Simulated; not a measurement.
## Na: a changed input and its effect

System: Na (P6₃/mmc, 2 atoms in the cell).
Method of run A: DFT, LDA, all-electron LAPW, scalar-relativistic, no spin polarisation.

The structure derives from an entry of the Crystallography Open Database. Its volume is 1.04 times that of the source entry. Text and figures count atoms from 1; the logs count them from 0 in places.

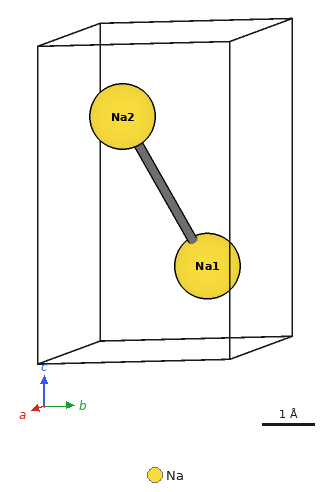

Fig. 1: The structure as given in the input (ball-and-stick view of the cell of the calculation, seen slightly off an axis; atoms are numbered from 1 in the order of the input). An atom can appear more than once, as a periodic image.

**Input file, run A**
```yaml
crystal:
  lattice:
    - [3.8165724849, 0.0, 0.0]
    - [-1.9082862425, 3.3052487273, 0.0]
    - [0.0, 0.0, 6.2349829711]
  atoms:
    - { symbol: Na, position: [0.3333333333, 0.6666666667, 0.25] }
    - { symbol: Na, position: [0.6666666667, 0.3333333333, 0.75] }
kpoints:
  mp_grid: { grid: [11, 11, 6] }
scf:
  occupations: { method: fermi_dirac, width: 0.05 }
hamiltonian:
  xc: lda
  pseudopotentials: { kind: all_electron, lapw: { basis_error: 0.0005 } }
output:
  forces: true
  stress: true
  eigenvalues: true
```

Command:
```bash
dft run input.yaml --threads 1 --pin off --max-ram 2048MiB --backend cpu --events-out ev --progress --plain --runs-dir out
```

Hardware: 1 thread of Intel Xeon (Sapphire Rapids), 32 GiB of memory available, shared host.

**Output, shortened to warnings, some set-up lines, iterations and results (run A)**
```
Basis set: ecut = 77.23608580487802 eV, 135 PW (Γ), exchange–correlation at level 2
Symmetry: 24 space group operations
k-points: 64 of 726
Initial density: superposition of atomic densities (chi_scale 0.1, normalization cell)
[...]
SCF iter   1: F=—  HF=-8800.600597 eV  |F-HF|=—  |Δ(HF+E_count)|=         —  Δρ=1.57e-3  dr2=2.52e-3  ethr=1.40e-5  ⟨swp⟩=4.2  Hψ=6616  notcnv=0
SCF iter   2: F=—  HF=-8800.597866 eV  |F-HF|=—  |Δ(HF+E_count)|=   2.73e-3  Δρ=1.06e-3  dr2=1.29e-3  ethr=1.40e-5  ⟨swp⟩=2.0  Hψ=2652  notcnv=0
SCF iter   3: F=—  HF=-8800.597885 eV  |F-HF|=—  |Δ(HF+E_count)|=   1.92e-5  Δρ=4.75e-4  dr2=3.29e-4  ethr=7.18e-6  ⟨swp⟩=2.0  Hψ=2646  notcnv=0
SCF iter   4: F=—  HF=-8800.597894 eV  |F-HF|=—  |Δ(HF+E_count)|=   8.92e-6  Δρ=2.77e-4  dr2=1.23e-4  ethr=1.83e-6  ⟨swp⟩=2.0  Hψ=2646  notcnv=0
SCF iter   5: F=—  HF=-8800.597970 eV  |F-HF|=—  |Δ(HF+E_count)|=   7.60e-5  Δρ=4.06e-5  dr2=2.22e-6  ethr=1.23e-8  ⟨swp⟩=2.0  Hψ=4410  notcnv=0
SCF iter   6: F=—  HF=-8800.597970 eV  |F-HF|=—  |Δ(HF+E_count)|=   4.26e-7  Δρ=1.26e-5  dr2=1.88e-7  ethr=1.23e-8  ⟨swp⟩=2.0  Hψ=2646  notcnv=0
SCF iter   7: F=-8800.597970 eV  HF=-8800.597970 eV  |F-HF|=4.76e-9  |Δ(HF+E_count)|=   1.12e-7  Δρ=2.90e-6  dr2=1.31e-8  ethr=1.04e-9  ⟨swp⟩=2.9  Hψ=2728  notcnv=0
SCF 1 converged in 7 iterations: F = -8800.597970 eV  dr2 = 1.31e-8
SCF converged after 7 iterations
Free energy (F): -8800.597970 eV
Harris-Foulkes:  -8800.597970 eV  (|F-HF|=4.76e-9)
Internal energy: -8800.586751 eV  (E = F + TS)
E sigma→0 (E₀):  -8800.592361 eV
Entropy (-TS):   -0.011219 eV (-5.610 meV/atom)
Fermi energy:    1.208081 eV
--- Per-component energies (eV) ---
  E_band       = -491.337730
  E_kinetic    = 8793.186991
  E_xc         = -739.676403
  E_electrostatic = -16854.097339  (all electrons and nuclei)
  E_smearing   = -0.011219  (= −TS)
  E_closure    = 0.000000  (closes the sum)
  E_atoms      = -8797.744046  (free atoms, spherical and without spin; not in F)
  Σ components = -8800.597970   (vs F -8800.597970, Δ=0.00e0)
  Basis errors (estimates in eV, not in F): energy 1.2e-4 per atom: plane waves 1.2e-4 (6.0e-5 summed), levels above the bands 5.0e-31, relativity 6.1e-11, radial functions 1.5e-6, core shells 4.0e-15; eigenvalues (radial functions only) 4.0e-6; not estimated: angular momenta, meshes, grids; target …
--- Forces (eV/Å), atoms counted from 1 ---
  atom   1  Na    -0.00000000    -0.00000000     0.00000000
  atom   2  Na     0.00000000     0.00000000     0.00000000
  max |Σ_I F_I| component: 9.04e-21 eV/Å
--- Stress (GPa, compression-positive) ---
       -1.170582       0.000000       0.000000
       -0.000000      -1.170582       0.000000
        0.000000       0.000000      -0.926380
  P = ⅓ Tr σ = -1.0892 GPa (-10.892 kbar)
```

The input of run B differs as follows (lines with − go, lines with + come):
```diff
-  mp_grid: { grid: [11, 11, 6] }
+  mp_grid: { grid: [14, 14, 8] }
-  xc: lda
+  xc: pbe
```

What does this change do to the results?

The total energies belong to different methods, so their difference says nothing on which is more stable or more accurate. The pressure goes from −1.09 to −0.40 GPa. The functional changes from LDA to PBE. The number of SCF iterations is the same. The irreducible k-points go from 64 to 120. On the same kind of shared host run B took about 1.8 times as long.

**Output, shortened to warnings, some set-up lines, iterations and results (run B)**
```
Basis set: ecut = 76.73095080941414 eV, 135 PW (Γ), exchange–correlation at level 2
Symmetry: 24 space group operations
k-points: 120 of 1568
Initial density: superposition of atomic densities (chi_scale 0.1, normalization cell)
[...]
SCF iter   1: F=—  HF=-8840.147558 eV  |F-HF|=—  |Δ(HF+E_count)|=         —  Δρ=1.72e-3  dr2=3.12e-3  ethr=1.73e-5  ⟨swp⟩=4.2  Hψ=12386  notcnv=0
SCF iter   2: F=—  HF=-8840.146404 eV  |F-HF|=—  |Δ(HF+E_count)|=   1.15e-3  Δρ=1.17e-3  dr2=1.62e-3  ethr=1.73e-5  ⟨swp⟩=2.0  Hψ=4903  notcnv=0
SCF iter   3: F=—  HF=-8840.146687 eV  |F-HF|=—  |Δ(HF+E_count)|=   2.82e-4  Δρ=4.79e-4  dr2=3.52e-4  ethr=9.02e-6  ⟨swp⟩=2.0  Hψ=4897  notcnv=0
SCF iter   4: F=—  HF=-8840.146671 eV  |F-HF|=—  |Δ(HF+E_count)|=   1.57e-5  Δρ=2.96e-4  dr2=1.45e-4  ethr=1.96e-6  ⟨swp⟩=2.0  Hψ=4885  notcnv=0
SCF iter   5: F=—  HF=-8840.146755 eV  |F-HF|=—  |Δ(HF+E_count)|=   8.39e-5  Δρ=4.53e-5  dr2=3.15e-6  ethr=1.75e-8  ⟨swp⟩=2.0  Hψ=8187  notcnv=0
SCF iter   6: F=—  HF=-8840.146755 eV  |F-HF|=—  |Δ(HF+E_count)|=   5.48e-7  Δρ=1.43e-5  dr2=2.47e-7  ethr=1.75e-8  ⟨swp⟩=2.0  Hψ=4885  notcnv=0
SCF iter   7: F=-8840.146756 eV  HF=-8840.146756 eV  |F-HF|=5.45e-9  |Δ(HF+E_count)|=   1.60e-7  Δρ=3.09e-6  dr2=1.43e-8  ethr=1.37e-9  ⟨swp⟩=2.9  Hψ=5036  notcnv=0
SCF 1 converged in 7 iterations: F = -8840.146756 eV  dr2 = 1.43e-8
SCF converged after 7 iterations
Free energy (F): -8840.146756 eV
Harris-Foulkes:  -8840.146756 eV  (|F-HF|=5.45e-9)
Internal energy: -8840.138799 eV  (E = F + TS)
E sigma→0 (E₀):  -8840.142778 eV
Entropy (-TS):   -0.007956 eV (-3.978 meV/atom)
Fermi energy:    1.346803 eV
--- Per-component energies (eV) ---
  E_band       = -489.731676
  E_kinetic    = 8845.425430
  E_xc         = -781.194482
  E_electrostatic = -16904.369748  (all electrons and nuclei)
  E_smearing   = -0.007956  (= −TS)
  E_closure    = 0.000000  (closes the sum)
  E_atoms      = -8837.540736  (free atoms, spherical and without spin; not in F)
  Σ components = -8840.146756   (vs F -8840.146756, Δ=0.00e0)
  Basis errors (estimates in eV, not in F): energy 1.2e-4 per atom: plane waves 1.2e-4 (6.0e-5 summed), levels above the bands 9.9e-31, relativity 1.3e-9, radial functions 2.6e-6, core shells 1.5e-16; eigenvalues (radial functions only) 5.2e-6; not estimated: angular momenta, meshes, grids; target …
--- Forces (eV/Å), atoms counted from 1 ---
  atom   1  Na     0.00000000    -0.00000000     0.00000000
  atom   2  Na     0.00000000     0.00000000     0.00000000
  max |Σ_I F_I| component: 2.71e-20 eV/Å
--- Stress (GPa, compression-positive) ---
       -0.401487       0.000000       0.000000
       -0.000000      -0.401487       0.000000
        0.000000       0.000000      -0.408305
  P = ⅓ Tr σ = -0.4038 GPa (-4.038 kbar)
```

**The two runs side by side**

| quantity | run A | run B |
| --- | --- | --- |
| outcome | converged | converged |
| free energy per atom (eV) | −4400.2990 | −4420.0734 |
| energy per atom, smearing taken to zero (eV) | −4400.2962 | −4420.0714 |
| pressure (GPa) | −1.09 | −0.40 |
| largest force (eV/Å) | 0.000 | 0.000 |
| SCF iterations | 7 | 7 |
| irreducible k-points | 64 | 120 |
| plane waves at Γ | 135 | 135 |
| wall time (shared host) | 5.7 s | 10 s |
